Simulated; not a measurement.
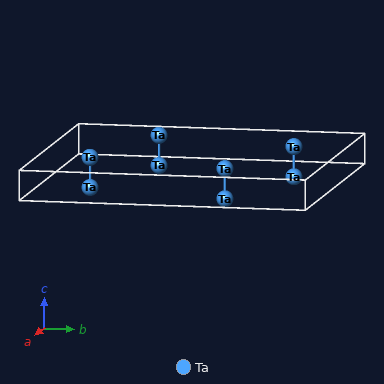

System: Ta, space group P4/mbm (No. 127). The picture shows the cell.

The given structure:
```xyz
4
Lattice="22.7091 0.0000 0.0000 0.0000 22.7091 0.0000 0.0000 0.0000 2.3773" Properties=species:S:1:pos:R:3 pbc="T T T"
Ta    7.2358   18.5903    0.0000
Ta   15.4733    4.1188    0.0000
Ta    4.1188    7.2358    0.0000
Ta   18.5903   15.4733    0.0000
```

One of the inputs:
```
crystal:
  lattice:
    - [22.7091107611, 0.0, 0.0]
    - [0.0, 22.7091107611, 0.0]
    - [0.0, 0.0, 2.3772801]
  atoms:
    - { symbol: Ta, position: [0.31862853, 0.81862853, 0.0], spin: 2.5 }
    - { symbol: Ta, position: [0.68137147, 0.18137147, 0.0], spin: 2.5 }
    - { symbol: Ta, position: [0.18137147, 0.31862853, 0.0], spin: 2.5 }
    - { symbol: Ta, position: [0.81862853, 0.68137147, 0.0], spin: 2.5 }
basis:
  ecutwfc: 420
kpoints:
  mp_grid: { grid: [2, 2, 18] }
hamiltonian:
  xc: pbe
scf:
  occupations: { method: gaussian, width: 0.1 }
  lower_state_search: "off"
output:
  forces: true
  stress: true
  eigenvalues: true
  populations: true
  write_density: true
  write_potential: true
  elf: true
  volumetric_format: npy
magnetization:
  spin_polarized: true
```

Command:
```bash
dft run input.yaml --threads 1 --pin off --max-ram 2560MiB --backend cpu --events-out ev --progress --plain --runs-dir out
```

Calculation: several magnetic starts of one crystal ranked at fixed atoms, signs over the magnetic atoms (u up, d down); plane-wave DFT of a periodic cell. Level: PBE.

cell charge 0 e; exact exchange fraction 0; dispersion correction none; potentials PAW default; wave cutoff 420 eV; k mesh 2x2x18; k shift none; occupation rule Gaussian; occupation width 0.1 eV.

Key: 1 = non-magnetic; 2 = parallel large; 3 = antiferromagnetic (signs uudd).

Describe the result: the energy above the lowest of each magnetic start.

No. 3 ended non-magnetic. Among these starts the lowest are no. 1 and no. 3, which are equal within what the calculation resolves; no. 2 is 13.5 meV/atom higher.

| magnetic start | energy above the lowest (meV/atom) | largest site moment (μB) | final order |
| --- | --- | --- | --- |
| no. 1 | 0.0 | 0.000 | non-magnetic |
| no. 2 | 13.5 | 0.353 | ferromagnetic |
| no. 3 | 0.0 | 0.000 | non-magnetic |

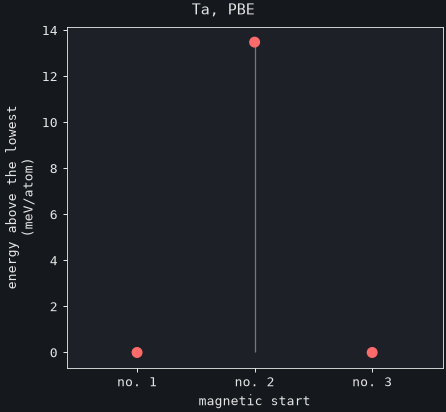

Note: in some of the runs the starting moments died away.

Time and hardware: 3 timed runs behind this (PBE single point; inputs of 4 atoms) took 98 s to 7.6 min of wall time each, on one thread of Arm Neoverse V1. The hosts were shared, and the program was a development build.
